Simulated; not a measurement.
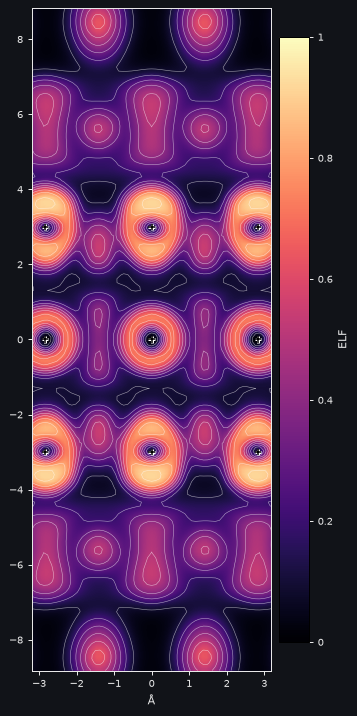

The electron localisation function on a plane through atoms (crosses mark nuclei in the plane).

Computed with DFT LDA, scalar-relativistic, plane waves, PAW.

Candidates:
A. Al, a = 2.80 Å, b = 2.80 Å, c = 4.69 Å, α = 90.00°, β = 90.00°, γ = 120.00°. Space group P6₃/mmc; a cell that goes back to a database of computed crystals (as listed there, or changed since), not necessarily the ambient phase.
B. WN$_{2}$, a = 2.84 Å, b = 2.84 Å, c = 16.94 Å, α = 90.00°, β = 90.00°, γ = 120.00°. Space group R-3m; not relaxed (largest force 0.7 eV/Å); computed pressure about −26 GPa in this cell.
C. W, a = 3.18 Å, b = 3.18 Å, c = 3.18 Å, α = 90.00°, β = 90.00°, γ = 90.00°. Space group Im-3m; computed pressure about −14 GPa in this cell.

Question: Which system is this?

Answer: Candidate B: WN$_{2}$ on the (010) plane of the conventional cell, which holds W and N. W–W (2.84 Å): the ELF is about 0.40 at the midpoint. W–N (3.00 Å): the ELF is about 0.10 at the midpoint: no localised pair shows between them.

Wall-clock times: LDA cell relaxation (2 atoms), 16 s; LDA single point (2 runs), 11 to 36 s each. They ran on one thread of Intel Xeon 6975P-C (Granite Rapids). Each time covers all that its run computed. The hosts were shared, so the times are rough. The program was a development build.
